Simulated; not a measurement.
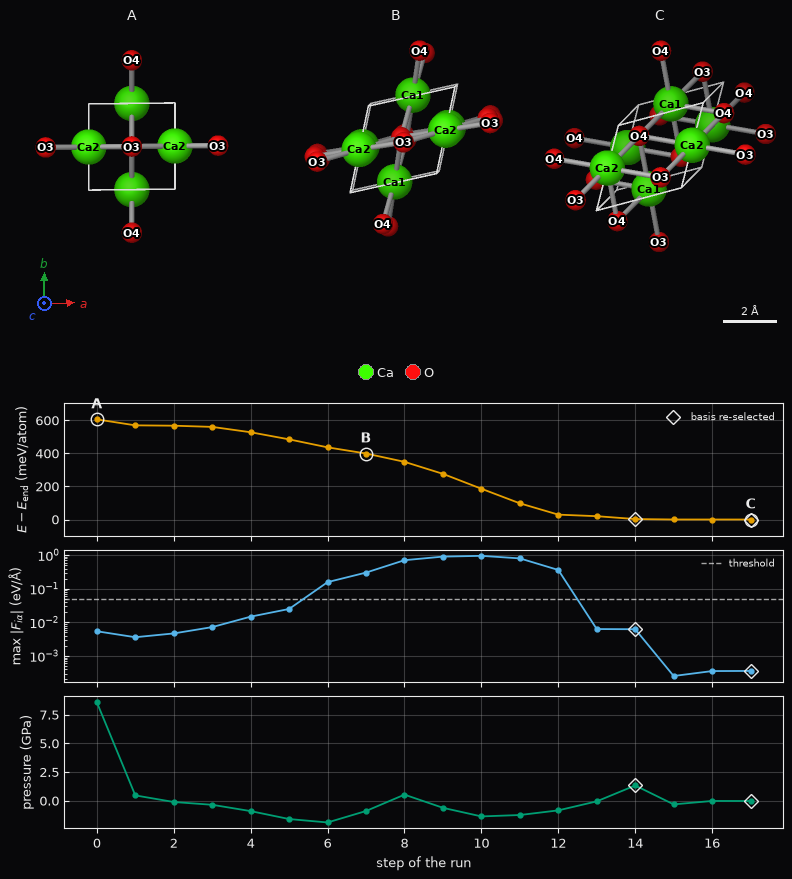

Frames of a relaxation of solid CaO (a generated structure, set up in C2/c) (coarse preliminary run), marked on the history of the run. A ball-and-stick model of the cell of the calculation, seen along the c axis.

Case: Cu → Ca on all its sites, cell and atoms relaxed.

These are results of DFT r2SCAN, scalar-relativistic, plane waves, PAW, not measurements. Settings: plane-wave cutoff 500 eV; k-point mesh 6 × 6 × 4; occupations gaussian; smearing width 0.1 eV; no spin polarisation; cell and atoms relaxed; force threshold 0.05 eV/Å; at most 60 steps.

Q: Describe the path.

A: The largest moves relative to the cell, 0.85 Å, are those of O3 and O4. O4 goes along [−1 1 0]. Ca stays in place. The volume changes by −14.1 %, with a = b 3.295 → 3.391 Å (+2.9 %), c 5.910 → 5.873 Å (−0.6 %), α 90.1° → 106.8°, β 90.1° → 106.8°, γ 89.4° → 60.0°. Near-neighbour distances that change, for instance: Ca1–O3 3.952 → 2.397 Å, Ca1–Ca1 4.634 → 3.390 Å, Ca1–Ca2 3.769 → 3.390 Å, Ca1–O3 (another image) 2.213 → 2.398 Å. New near contacts form, among them: Ca1–O3 (3.95 → 2.40 Å), Ca1–O4 (3.95 → 2.40 Å), Ca2–O3 (3.95 → 2.40 Å), Ca2–O4 (3.95 → 2.40 Å). Among the angles between lasting bonds that change: Ca1–O3–Ca2 117.0° → 180.0°, Ca1–O3–Ca2 116.8° → 90.0°, Ca1–O3–Ca2 116.1° → 90.0°. The space group (tolerance 0.01 Å) goes from Cccm (No. 66) to Fm-3m (No. 225). The energy falls by 607 meV per atom in 15 accepted moves (17 points after the start). Largest force component: 0.0054 eV/Å at the start, 0.00036 eV/Å at the end. Pressure: 8.59 GPa at the start and −0.02 GPa at the end. The SCF was repeated twice at an unchanged geometry on a basis and grid sized afresh for the cell, which shifted the energy by 17.3 meV per atom at most. Energy changes below include the shifts from bases selected anew. From step 0 to 7: O atoms move most (0.10 Å), volume −0.8 %, energy −207 meV per atom. From step 7 to 17: O atoms move most (0.76 Å), volume −13.4 %, energy −400 meV per atom.

The r2SCAN cell relaxation behind this (4 atoms in its input) needed 90 s on 2 threads of Arm Neoverse V1, with a peak memory of 0.51 GiB. Launch command: `dft run input.yaml --threads 2 --pin off --max-ram 5120MiB --backend cpu --events-out ev --progress --plain --runs-dir out`. The host was shared with other jobs. The program was a development build.
